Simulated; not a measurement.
**BN: a changed input and its effect**

System: BN (R3m, 2 atoms in the cell).
Method of the first run: DFT LDA, scalar-relativistic, plane waves, PAW, no spin polarisation.

The structure derives from a Materials Project entry. Text and figures count atoms from 1; the logs count them from 0 in places.

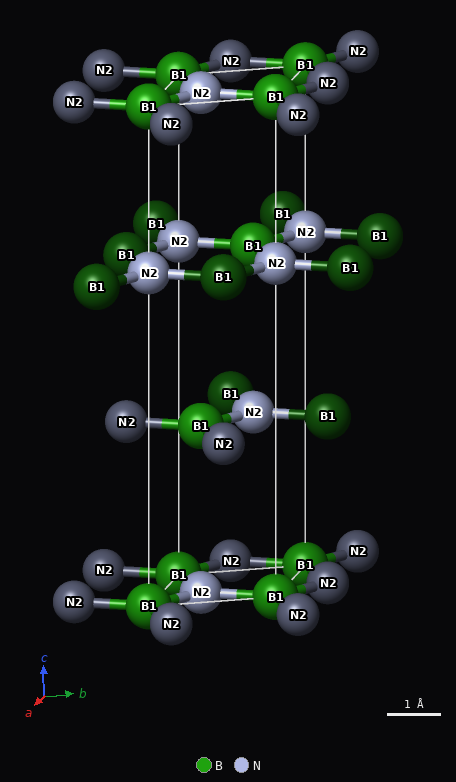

The structure as given in the input (ball-and-stick view of the cell 3 times as large as that of the calculation, set on its symmetry axes, seen slightly off an axis; neighbours outside the cell are drawn fainter; atoms are numbered from 1 in the order of the input). Near neighbours in the crystal (not all of them lie inside the picture): B has 3 N at 1.45 Å; N has 3 B at 1.45 Å.

Input file, the first run:
```yaml
crystal:
  lattice:
    - [1.2525391805, 0.723153833, 3.2454514731]
    - [-1.2525391805, 0.723153833, 3.2454514731]
    - [0.0, -1.4463076661, 3.2454514731]
  atoms:
    - { symbol: B, position: [0.9997405139, 0.9997405139, 0.9997405139] }
    - { symbol: "N", position: [0.3326924861, 0.3326924861, 0.3326924861] }
basis:
  ecutwfc: 420
kpoints:
  mp_grid: { grid: [12, 12, 12] }
hamiltonian:
  xc: lda
scf:
  occupations: { method: fixed }
output:
  forces: true
  stress: true
  eigenvalues: true
  write_density: true
  write_potential: true
  elf: true
  volumetric_format: npy
relax:
  adjacent_minimum: "off"
  f_tol: 0.001
  max_steps: 60
  cell: { stress_tol: 0.01, fix: [volume] }
```

Launched with:
```bash
dft run input.yaml --threads 1 --pin off --max-ram 3072MiB --backend cpu --events-out ev --progress --plain --runs-dir out
```

Hardware: 1 thread of Intel Xeon (Granite Rapids), 32 GiB of memory available, shared host.

Output, shortened to warnings, some set-up lines, iterations and results (the first run):
```
Basis set: ecut = 420 eV, 347 PW (Γ), FFT grids on a1−a2, a2, −a2+a3
Symmetry: 6 space group operations
k-points: 189 of 1728 (time reversal used)
Initial density: superposition of atomic densities (neutral atoms: chi_scale 0, normalization atom), corrected by the library's trained network
[...]
SCF iter   1: F=—  HF=-526.345979 eV  |F-HF|=—  |Δ(HF+E_count)|=         —  Δρ=9.07e-3  dr2=1.31e-2  ethr=1.77e-3  ⟨swp⟩=3.9  Hψ=8435  notcnv=0  defer=324
SCF iter   2: F=—  HF=-526.343112 eV  |F-HF|=—  |Δ(HF+E_count)|=   2.87e-3  Δρ=4.32e-3  dr2=1.54e-3  ethr=1.64e-4  ⟨swp⟩=2.3  Hψ=3562  notcnv=0  defer=371
SCF iter   3: F=—  HF=-526.342677 eV  |F-HF|=—  |Δ(HF+E_count)|=   4.35e-4  Δρ=1.63e-3  dr2=1.99e-4  ethr=1.92e-5  ⟨swp⟩=2.2  Hψ=2475  notcnv=0  defer=371
SCF iter   4: F=—  HF=-526.342636 eV  |F-HF|=—  |Δ(HF+E_count)|=   4.11e-5  Δρ=2.44e-4  dr2=5.21e-6  ethr=2.48e-6  ⟨swp⟩=1.0  Hψ=1512  notcnv=0  defer=189
SCF iter   5: F=—  HF=-526.342636 eV  |F-HF|=—  |Δ(HF+E_count)|=   2.48e-7  Δρ=2.95e-5  dr2=6.74e-8  ethr=6.52e-8  ⟨swp⟩=2.1  Hψ=2207  notcnv=0
[... 49 lines ...]
SCF iter   3: F=—  HF=-526.347509 eV  |F-HF|=—  |Δ(HF+E_count)|=  1.36e-12  Δρ=2.49e-7  dr2=9.78e-12  ethr=2.60e-13 (applied; sched 1.00e-12)  ⟨swp⟩=2.0  Hψ=2241  notcnv=0  …
SCF iter   4: F=—  HF=-526.347509 eV  |F-HF|=—  |Δ(HF+E_count)|=  3.07e-12  Δρ=6.91e-8  dr2=8.07e-13  ethr=1.22e-13 (applied; sched 1.00e-12)  ⟨swp⟩=2.1  Hψ=2127  notcnv=0  …
SCF iter   5: F=-526.347509 eV  HF=-526.347509 eV  |F-HF|=3.41e-13  |Δ(HF+E_count)|=  1.14e-13  Δρ=4.48e-8  dr2=3.04e-13  ethr=1.00e-12  ⟨swp⟩=6.1  Hψ=7193  notcnv=0
SCF 9 converged in 5 iterations: F = -526.347509 eV  dr2 = 3.04e-13
relax step   9: F+E_penalty+E_count = -526.34750911 eV  Δ(F+E_penalty+E_count) = +1.439e-6 eV  max|allowed force component| = 8.873e-7 eV/Å  Δτ_max = 0.0000 Å  P = -0.485 GPa …
basis re-selected at this cell: Δ(F+E_penalty+E_count) = +1.439e-6 eV, ΔP = +0.000 GPa vs the last step (what re-selecting the basis moved, of the pressure what is left beyond the Pulay correction that the steps carried, after the strain that the cell walked since its last selection, with what the …
SCF converged after 5 iterations
Free energy (F): -526.347509 eV
Harris-Foulkes:  -526.347509 eV  (|F-HF|=3.41e-13)
Internal energy: -526.347509 eV  (E = F + TS)
E sigma→0 (E₀):  -526.347509 eV
Fermi energy:    4.637213 eV
--- Per-component energies (eV) ---
  E_band       = -19.497071
  E_kinetic    = 183.681001
  E_local      = -343.800326  (includes V_loc(G=0)·N_el)
  E_nonlocal   = 60.038653
  E_hartree    = 109.413120
  E_xc         = -91.227579
  E_vxc        = -113.766039  (∫ρ·V_xc dr)
  E_paw        = -191.845302  (= ΣΔE_a)
  E_vpaw       = -24.476705  (= ΣTr[D̂ρ^β])
  E_aug_tail   = 0.000094  (compensation charges beyond the density's cutoff)
  E_ewald      = -252.733048
  E_core_change = 0.125878  (= ΣΔE_core)
  E_smearing   = -0.000000  (= −TS)
  E_closure    = -0.000000  (closes the sum)
  Σ components = -526.347509   (vs F -526.347509, Δ=0.00e0)
--- Forces (eV/Å), atoms counted from 1 ---
  atom   1  B      0.00000000    -0.00000000    -0.00000097
  atom   2  N      0.00000000     0.00000000     0.00000081
  max |Σ_I F_I| component: 1.61e-7 eV/Å
--- Stress (GPa, compression-positive) ---
       -0.485196      -0.000000       0.000000
       -0.000000      -0.485196      -0.000000
        0.000000      -0.000000      -0.484978
  P = ⅓ Tr σ = -0.4851 GPa (-4.851 kbar)
--- Relaxed structure (6 steps of the walk, 6 accepted, 3 SCFs on fresh bases) ---
  F+E_penalty+E_count = -526.34750911 eV   max|allowed force component| = 8.873e-7 eV/Å   (the final SCF, on the basis selected at the relaxed cell)
  cell:  # Å, volume = 17.6380 Å³
    - [1.24481872850114, 0.7186964279755467, 3.28583334133377]
    - [-1.24481872850114, 0.7186964279755467, 3.28583334133377]
    - [-5.325082349693232e-33, -1.4373928560017155, 3.285833341322698]
  atoms:
    - { symbol: B, position: [0.9997011558428024, 0.9997011558428024, 0.9997011558428023] }
    - { symbol: N, position: [0.3327318441571977, 0.3327318441571977, 0.33273184415719764] }
```

For the second run the input was changed thus:
```diff
-  occupations: { method: fixed }
+  occupations: { method: fermi_dirac, width: 0.1 }
-  write_density: true
-  write_potential: true
-  elf: true
-  volumetric_format: npy
```

Predict how the results change.

The energy doesn't change within 0.01 meV per atom. The SCF takes 40 iterations over all geometry steps against 41.

Output, shortened to warnings, some set-up lines, iterations and results (the second run):
```
Basis set: ecut = 420 eV, 347 PW (Γ), FFT grids on a1−a3, a2−a3, a3
Symmetry: 6 space group operations
k-points: 189 of 1728 (time reversal used)
Initial density: superposition of atomic densities (neutral atoms: chi_scale 0, normalization atom), corrected by the library's trained network
[...]
SCF iter   1: F=—  HF=-526.345961 eV  |F-HF|=—  |Δ(HF+E_count)|=         —  Δρ=9.07e-3  dr2=1.31e-2  ethr=1.77e-3  ⟨swp⟩=3.9  Hψ=9804  notcnv=0
SCF iter   2: F=—  HF=-526.343108 eV  |F-HF|=—  |Δ(HF+E_count)|=   2.85e-3  Δρ=4.31e-3  dr2=1.53e-3  ethr=1.64e-4  ⟨swp⟩=1.5  Hψ=3192  notcnv=0
SCF iter   3: F=—  HF=-526.342679 eV  |F-HF|=—  |Δ(HF+E_count)|=   4.30e-4  Δρ=1.62e-3  dr2=1.98e-4  ethr=1.92e-5  ⟨swp⟩=2.7  Hψ=2403  notcnv=0
SCF iter   4: F=—  HF=-526.342637 eV  |F-HF|=—  |Δ(HF+E_count)|=   4.17e-5  Δρ=2.57e-4  dr2=5.49e-6  ethr=2.48e-6  ⟨swp⟩=1.0  Hψ=1520  notcnv=0
SCF iter   5: F=—  HF=-526.342636 eV  |F-HF|=—  |Δ(HF+E_count)|=   6.72e-7  Δρ=2.72e-5  dr2=6.48e-8  ethr=6.86e-8  ⟨swp⟩=1.8  Hψ=2044  notcnv=0
[... 48 lines ...]
SCF iter   2: F=—  HF=-526.347509 eV  |F-HF|=—  |Δ(HF+E_count)|=   1.50e-7  Δρ=5.29e-7  dr2=1.63e-11  ethr=1.47e-12  ⟨swp⟩=2.6  Hψ=2555  notcnv=0
SCF iter   3: F=—  HF=-526.347509 eV  |F-HF|=—  |Δ(HF+E_count)|=  1.36e-12  Δρ=2.07e-7  dr2=3.74e-12  ethr=2.04e-13 (applied; sched 1.00e-12)  ⟨swp⟩=2.4  Hψ=2304  notcnv=0
SCF iter   4: F=-526.347509 eV  HF=-526.347509 eV  |F-HF|=1.14e-13  |Δ(HF+E_count)|=  2.27e-13  Δρ=3.04e-8  dr2=7.97e-14  ethr=1.00e-12  ⟨swp⟩=3.1  Hψ=5922  notcnv=0
SCF 9 converged in 4 iterations: F = -526.347509 eV  dr2 = 7.97e-14
relax step   9: F+E_penalty+E_count = -526.34750911 eV  Δ(F+E_penalty+E_count) = +1.439e-6 eV  max|allowed force component| = 8.815e-7 eV/Å  Δτ_max = 0.0000 Å  P = -0.485 GPa …
basis re-selected at this cell: Δ(F+E_penalty+E_count) = +1.439e-6 eV, ΔP = +0.000 GPa vs the last step (what re-selecting the basis moved, of the pressure what is left beyond the Pulay correction that the steps carried, after the strain that the cell walked since its last selection, with what the …
SCF converged after 4 iterations
Free energy (F): -526.347509 eV
Harris-Foulkes:  -526.347509 eV  (|F-HF|=1.14e-13)
Internal energy: -526.347509 eV  (E = F + TS)
E sigma→0 (E₀):  -526.347509 eV
Fermi energy:    6.778577 eV
--- Per-component energies (eV) ---
  E_band       = -19.497074
  E_kinetic    = 183.681003
  E_local      = -343.800328  (includes V_loc(G=0)·N_el)
  E_nonlocal   = 60.038654
  E_hartree    = 109.413122
  E_xc         = -91.227580
  E_vxc        = -113.766039  (∫ρ·V_xc dr)
  E_paw        = -191.845302  (= ΣΔE_a)
  E_vpaw       = -24.476705  (= ΣTr[D̂ρ^β])
  E_aug_tail   = 0.000094  (compensation charges beyond the density's cutoff)
  E_ewald      = -252.733050
  E_core_change = 0.125878  (= ΣΔE_core)
  E_smearing   = -0.000000  (= −TS)
  E_closure    = -0.000000  (closes the sum)
  Σ components = -526.347509   (vs F -526.347509, Δ=0.00e0)
--- Forces (eV/Å), atoms counted from 1 ---
  atom   1  B      0.00000000    -0.00000000    -0.00000093
  atom   2  N     -0.00000000     0.00000000     0.00000083
  max |Σ_I F_I| component: 1.05e-7 eV/Å
--- Stress (GPa, compression-positive) ---
       -0.485208      -0.000000      -0.000000
       -0.000000      -0.485208       0.000000
       -0.000000       0.000000      -0.484979
  P = ⅓ Tr σ = -0.4851 GPa (-4.851 kbar)
--- Relaxed structure (6 steps of the walk, 6 accepted, 3 SCFs on fresh bases) ---
  F+E_penalty+E_count = -526.34750911 eV   max|allowed force component| = 8.815e-7 eV/Å   (the final SCF, on the basis selected at the relaxed cell)
  cell:  # Å, volume = 17.6380 Å³
    - [1.244818732474189, 0.7186964302693876, 3.285833320359187]
    - [-1.244818732474189, 0.7186964302693876, 3.285833320359187]
    - [1.1105568667509763e-33, -1.4373928605893973, 3.285833320348115]
  atoms:
    - { symbol: B, position: [0.9997011557705044, 0.9997011557705044, 0.9997011557705044] }
    - { symbol: N, position: [0.33273184422949575, 0.33273184422949575, 0.33273184422949575] }
```

The two runs side by side:

| quantity | the first run | the second run |
| --- | --- | --- |
| outcome | converged | converged |
| free energy per atom (eV) | −263.1738 | −263.1738 |
| gap on the mesh (eV) | 4.09 | 4.09 |
| pressure (GPa) | −0.49 | −0.49 |
| largest force (eV/Å) | 0.000 | 0.000 |
| SCF iterations | 41 | 40 |
| irreducible k-points | 189 | 189 |
| wall time (shared host) | 15 s | 14 s |
